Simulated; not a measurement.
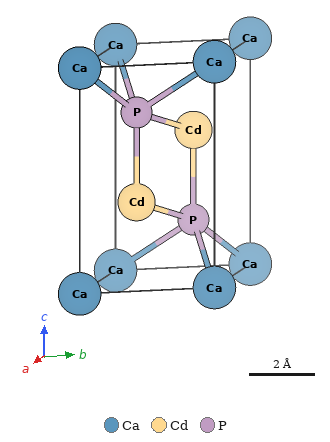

Fig. 1: The structure (ball-and-stick view of the cell of the calculation, seen slightly off an axis). An atom can appear more than once, as a periodic image.

**Single-point calculation, with input and output: CaCd2P2**

CaCd2P2 (P-3m1, 5 atoms in the cell), computed with DFT, PBE, plane waves, PAW, no spin polarisation.

The structure derives from an entry of the Crystallography Open Database. The geometry comes from this level: r2SCAN (a point of a series of volumes). It belongs to a series of runs on one base structure; here: volume +4%.

### The input
```yaml
crystal:
  lattice:
    - [4.3447315665, 0.0, 0.0]
    - [-2.1723657833, 3.7626479092, 0.0]
    - [0.0, 0.0, 7.1339659072]
  atoms:
    - { symbol: Ca, position: [0.0, 0.0, 0.0] }
    - { symbol: Cd, position: [0.3333333333, 0.6666666667, 0.6382130184] }
    - { symbol: Cd, position: [0.6666666667, 0.3333333333, 0.3617869816] }
    - { symbol: P, position: [0.3333333333, 0.6666666667, 0.2408415282] }
    - { symbol: P, position: [0.6666666667, 0.3333333333, 0.7591584718] }
kpoints:
  mp_grid: { grid: [6, 6, 2] }
hamiltonian:
  xc: pbe
scf:
  occupations: { method: fermi_dirac, width: 0.02 }
  n_extra_bands: 5
output:
  forces: true
  stress: true
  eigenvalues: true
basis:
  ecutwfc: 260
```

Run as:
```bash
dft run input.yaml --threads 2 --pin off --max-ram 3686MiB --backend cpu --events-out ev --progress --plain --runs-dir out
```

### What the program printed
```
Warning: basis.ecutwfc = 260 eV is below the records' recommended 420 eV, and the density's cutoff is lower with it unless basis.ecutrho_ratio is high enough to keep the records' density cutoff: compare with a run at a higher cutoff
scf.n_extra_bands = 5 over 30 filled bands (N_el = 60.0): the run solves 35 bands
Engine: dft, aarch64-unknown-linux-gnu
Pseudopotentials: kind: paw
Pseudopotential: Ca, paw, valence charge 10, recommended cutoff 420 eV (normal), Ca.paw
Pseudopotential: Cd, paw, valence charge 20, recommended cutoff 420 eV (normal), Cd.paw
Pseudopotential: P, paw, valence charge 5, recommended cutoff 420 eV (normal), P.paw
Functional definition: PBE
  parameter kappa = 0.804
  parameter beta = 0.06672455060314922
  exchange = pbe_x(kappa = kappa, mu = beta*pi^2/3)
  correlation = pbe_c(beta = beta)
Crystal: 5 atoms, lattice volume = 116.624 Å³
Basis set: ecut = 260 eV, 1099 PW (Γ), exchange–correlation on 48×48×80 points (8 copies of the dense FFT grid, shifted against one another)
Bands: 35, of which v1, the nominal top of the filled ones, is band 30 counted from 1 (29 counted from 0)
Symmetry: 12 space group operations
Space group: P-3m1 (ITA 164), of the structure as read, at distance tolerance 4.9e-5 Å
k-points: 14 of 72
Non-local potential: Ca, projectors of the file, l = 0: 3, l = 1: 2, l = 2: 2
Non-local potential: Cd, projectors of the file, l = 0: 3, l = 1: 2, l = 2: 2, l = 3: 1
Non-local potential: P, projectors of the file, l = 0: 2, l = 1: 2, l = 2: 2
PAW form: soft (Blöchl's): semilocal exchange-correlation on the pseudo side does not see the compensation charge
PAW one-centre angular grid: Ca, 110 points (default); XC on 64 Gauss nodes
PAW one-centre angular grid: Cd, 590 points (default); XC on 64 Gauss nodes
PAW one-centre angular grid: P, 110 points (default); XC on 64 Gauss nodes
Initial density: superposition of atomic densities (neutral atoms: chi_scale 0, normalization atom), corrected by the library's trained network
Initial wavefunctions: pseudopotential atomic-orbital guess
Functional: x = pbe(κ = 0.804, μ = 0.2195149727645171), c = pbe(β = 0.06672455060314922)
SCF iter   1: F=—  HF=-19837.802219 eV  |F-HF|=—  |Δ(HF+E_count)|=         —  Δρ=1.72e-2  dr2=1.28e-1  ethr=1.77e-3  ⟨swp⟩=10.4  Hψ=2317  notcnv=0
preconditioner: auto → Resta (q_TF=auto, 2.442 Å⁻¹)  ε∞=4.7  [insulator: Δε(μ)=0.748 eV  Ē_g=11.650 eV  σ=0.020 eV  W_gap=1.00  n_scr=34 (ndim 8)  ℏωp=22.3 eV  f_vac=0.024  D(μ)=0.00/eV (n_scr^D=0)  ε∞_Penn≈4.7]
SCF iter   2: F=—  HF=-19837.740122 eV  |F-HF|=—  |Δ(HF+E_count)|=   6.21e-2  Δρ=5.29e-3  dr2=1.20e-2  ethr=2.13e-4  ⟨swp⟩=2.1  Hψ=1057  notcnv=0  defer=13
SCF iter   3: F=—  HF=-19837.740633 eV  |F-HF|=—  |Δ(HF+E_count)|=   5.12e-4  Δρ=2.01e-3  dr2=2.13e-3  ethr=2.01e-5  ⟨swp⟩=3.1  Hψ=955  notcnv=0  defer=13
SCF iter   4: F=—  HF=-19837.740946 eV  |F-HF|=—  |Δ(HF+E_count)|=   3.13e-4  Δρ=2.31e-4  dr2=3.94e-5  ethr=3.56e-6  ⟨swp⟩=2.0  Hψ=746  notcnv=0  defer=13
SCF iter   5: F=—  HF=-19837.740971 eV  |F-HF|=—  |Δ(HF+E_count)|=   2.46e-5  Δρ=6.05e-5  dr2=6.33e-6  ethr=6.57e-8  ⟨swp⟩=2.0  Hψ=726  notcnv=0  defer=13
SCF iter   6: F=—  HF=-19837.740973 eV  |F-HF|=—  |Δ(HF+E_count)|=   2.25e-6  Δρ=1.38e-5  dr2=3.77e-7  ethr=1.05e-8  ⟨swp⟩=2.7  Hψ=711  notcnv=0  defer=13
SCF iter   7: F=-19837.740973 eV  HF=-19837.740973 eV  |F-HF|=3.35e-9  |Δ(HF+E_count)|=   2.83e-7  Δρ=4.55e-6  dr2=3.62e-8  ethr=1.67e-10  ⟨swp⟩=10.0  Hψ=2084  notcnv=0
SCF 1 converged in 7 iterations: F = -19837.740973 eV  dr2 = 3.62e-8
  greatest PAW one-centre occupation: 1.002 electrons in one spin orbital (limit 2), on the Cd atom at site 2 (counted from 0), in its partial waves of l = 1
SCF converged after 7 iterations
Free energy (F): -19837.740973 eV
Harris-Foulkes:  -19837.740973 eV  (|F-HF|=3.35e-9)
Internal energy: -19837.740973 eV  (E = F + TS)
E sigma→0 (E₀):  -19837.740973 eV
Fermi energy:    9.467671 eV
--- Per-component energies (eV) ---
  E_band       = -1088.477071
  E_kinetic    = 1442.515390
  E_local      = -8862.746494  (includes V_loc(G=0)·N_el)
  E_nonlocal   = 182.296448
  E_hartree    = 4024.583529
  E_xc         = -617.239506
  E_vxc        = -740.623223  (∫ρ·V_xc dr)
  E_paw        = -10159.985036  (= ΣΔE_a)
  E_vpaw       = -1159.081598  (= ΣTr[D̂ρ^β])
  E_aug_tail   = -0.000028  (compensation charges beyond the density's cutoff)
  E_ewald      = -5847.165276
  E_smearing   = -0.000000  (= −TS)
  E_closure    = -0.000000  (closes the sum)
  Σ components = -19837.740973   (vs F -19837.740973, Δ=0.00e0)
--- Forces (eV/Å), atoms counted from 1 ---
  atom   1  Ca     0.00000000    -0.00000000     0.00000000
  atom   2  Cd     0.00000000     0.00000000    -0.01716682
  atom   3  Cd    -0.00000000    -0.00000000     0.01716682
  atom   4  P      0.00000000     0.00000000    -0.02988715
  atom   5  P     -0.00000000    -0.00000000     0.02988715
  max |Σ_I F_I| component: 4.63e-17 eV/Å
--- Stress (GPa, compression-positive) ---
       -1.355598      -0.000000      -0.000000
       -0.000000      -1.355598      -0.000000
       -0.000000      -0.000000      -1.123873
  P = ⅓ Tr σ = -1.2784 GPa (-12.784 kbar)
--- Band table (eV; the first three rows and the last of 14) ---
  k-point 0: bands = ["-93.8918", "-93.8916", "-54.8536", "-54.8521", "-54.8521", "-54.8475", "-54.8410", "-54.8410", "-31.9608", "-12.9820", "-12.9181", "-12.9181", "-1.6927", "-1.2006", "0.1686", "0.1686", "0.2152", "0.2152", "0.5260", "0.5260", "0.6619", "0.8079", "0.8079", "0.9703", "4.3850", "7.9472", "7.9472", "8.9953", "9.0644", "9.0644", "9.8567", "10.1390", "11.6551", "11.8752", "11.8752"]
  k-point 1: bands = ["-93.8915", "-93.8912", "-54.8591", "-54.8489", "-54.8489", "-54.8457", "-54.8417", "-54.8417", "-31.9607", "-12.9829", "-12.9174", "-12.9174", "-1.4403", "-1.3843", "0.1807", "0.1807", "0.2214", "0.2214", "0.5184", "0.5184", "0.5747", "0.6931", "0.7989", "0.7989", "5.4141", "7.2485", "8.3093", "8.3093", "8.5493", "8.5493", "10.1335", "10.9073", "11.9435", "11.9435", "13.1068"]
  k-point 2: bands = ["-93.8914", "-93.8906", "-54.8556", "-54.8525", "-54.8509", "-54.8449", "-54.8383", "-54.8380", "-31.9598", "-12.9800", "-12.9281", "-12.9196", "-1.5590", "-1.1768", "0.2187", "0.2193", "0.2572", "0.2626", "0.4916", "0.5326", "0.6574", "0.7406", "0.8087", "1.1253", "4.6602", "6.7085", "7.5455", "7.7259", "8.6518", "8.7605", "10.6735", "10.9381", "11.9195", "12.4920", "12.5824"]
  k-point 13: bands = ["-93.8910", "-93.8910", "-54.8541", "-54.8541", "-54.8484", "-54.8420", "-54.8420", "-54.8385", "-31.9577", "-12.9715", "-12.9482", "-12.9482", "-1.1078", "-1.1078", "0.2776", "0.3890", "0.4181", "0.4181", "0.4864", "0.5715", "0.5715", "0.7126", "1.4330", "1.4330", "4.5815", "4.5815", "5.8734", "6.5358", "7.6732", "7.6732", "11.2769", "11.2769", "12.7091", "12.9978", "12.9978"]
```

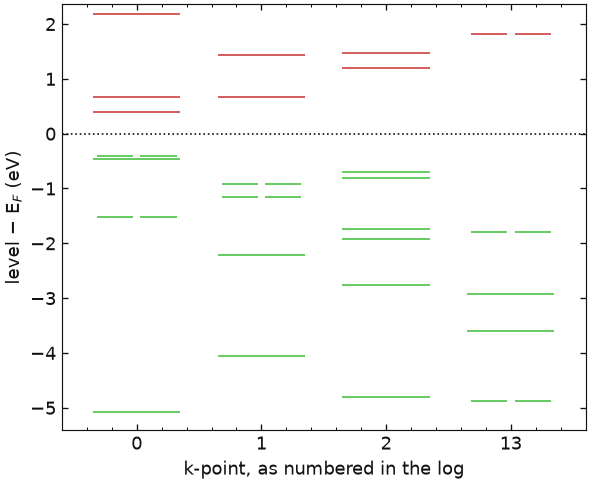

Fig. 2: Kohn–Sham levels near the Fermi level (dotted) at the few k-points that the log prints; levels within 0.02 eV of each other stand side by side. Among these points the highest filled and lowest empty levels are 0.79 eV apart, which is the gap on the mesh.

### Summary

- outcome: converged
- space group (tolerance 0.01 Å): P-3m1 (164)
- electrons treated: 60
- free energy: −19837.7410 eV
- Fermi energy: 9.468 eV
- gap on the k-point mesh: 0.79 eV
- pressure: −1.28 GPa
- largest force (length of the vector): 0.030 eV/Å
- hardware: 2 threads of Arm Neoverse V1, 24 GiB of memory available, shared host
- wall time: 1.1 s (CPU time 2.1 s)
- peak memory: 0.32 GiB

### Remarks

Warnings of the run: the cutoff is below the recommended one.
